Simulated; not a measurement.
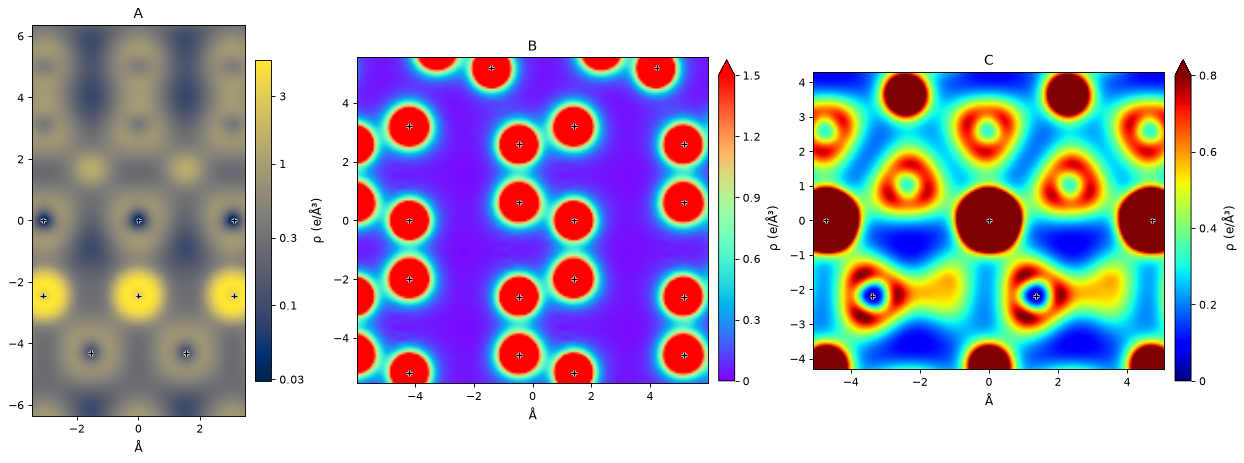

The valence pseudo-density of 3 systems, each on a plane through atoms (crosses mark nuclei in the plane).

Method: DFT r2SCAN, scalar-relativistic, plane waves, PAW.

System 1: P2W, the (011) plane of the conventional cell. Space group Cmc2₁; changed on purpose from its base cell (volume × 0.94, shape and atoms relaxed); computed pressure about 14 GPa in this cell.

System 2: ZnO, the (010) plane of the conventional cell. Space group Cm; not relaxed (largest force 0.5 eV/Å); computed pressure about −3 GPa in this cell.

```yaml
crystal:
  lattice:
    - [0.00000, -5.62812, 0.00000]
    - [-3.24940, 0.00000, 0.00000]
    - [0.00000, 2.81406, -10.40760]
  atoms:
    - { symbol: Zn, position: [0.21442, 0.00000, 0.09550] }
    - { symbol: Zn, position: [0.71442, 0.50000, 0.09550] }
    - { symbol: Zn, position: [0.46442, 0.00000, 0.59550] }
    - { symbol: Zn, position: [0.96442, 0.50000, 0.59550] }
    - { symbol: Zn, position: [0.25608, 0.00000, 0.84550] }
    - { symbol: Zn, position: [0.75608, 0.50000, 0.84550] }
    - { symbol: Zn, position: [0.00608, 0.00000, 0.34550] }
    - { symbol: Zn, position: [0.50608, 0.50000, 0.34550] }
    - { symbol: O, position: [0.11889, 0.50000, 0.90445] }
    - { symbol: O, position: [0.61889, 0.00000, 0.90445] }
    - { symbol: O, position: [0.36889, 0.00000, 0.40445] }
    - { symbol: O, position: [0.86889, 0.50000, 0.40445] }
    - { symbol: O, position: [0.16056, 0.00000, 0.65445] }
    - { symbol: O, position: [0.66056, 0.50000, 0.65445] }
    - { symbol: O, position: [0.41056, 0.50000, 0.15445] }
    - { symbol: O, position: [0.91056, 0.00000, 0.15445] }
```

System 3: NbP2, the (011̄) plane of the calculation cell. Space group C2/m; a cell that goes back to a database of computed crystals (as listed there, or changed since), not necessarily the ambient phase.

Match each panel to its system.

Answer. Panel A is system 1, P2W: the plane holds P and W. P–W (2.45 Å): ρ is about 0.6 e/Å³ halfway. Panel B is system 2, ZnO: the plane holds Zn and O. Zn–O (1.97 Å): ρ is about 0.6 e/Å³ halfway. Panel C is system 3, NbP2: the plane holds Nb and P. Nb–P (2.58 Å): ρ at the midpoint is about 0.45 e/Å³.

Wall-clock times: r2SCAN single point (8 atoms), 35 s; r2SCAN fixed-volume relaxation (6 atoms), 3.1 min; r2SCAN cell relaxation (12 atoms), 3.4 min. They ran on 2 threads of virtual AMD Turin (Zen 5). Launch command: `dft run input.yaml --threads 2 --pin off --max-ram 5120MiB --backend cpu --events-out ev --progress --plain --runs-dir out`. The times give a sense of scale, and aren't a controlled comparison. The hosts were shared, so the times are rough. The program was a development build.
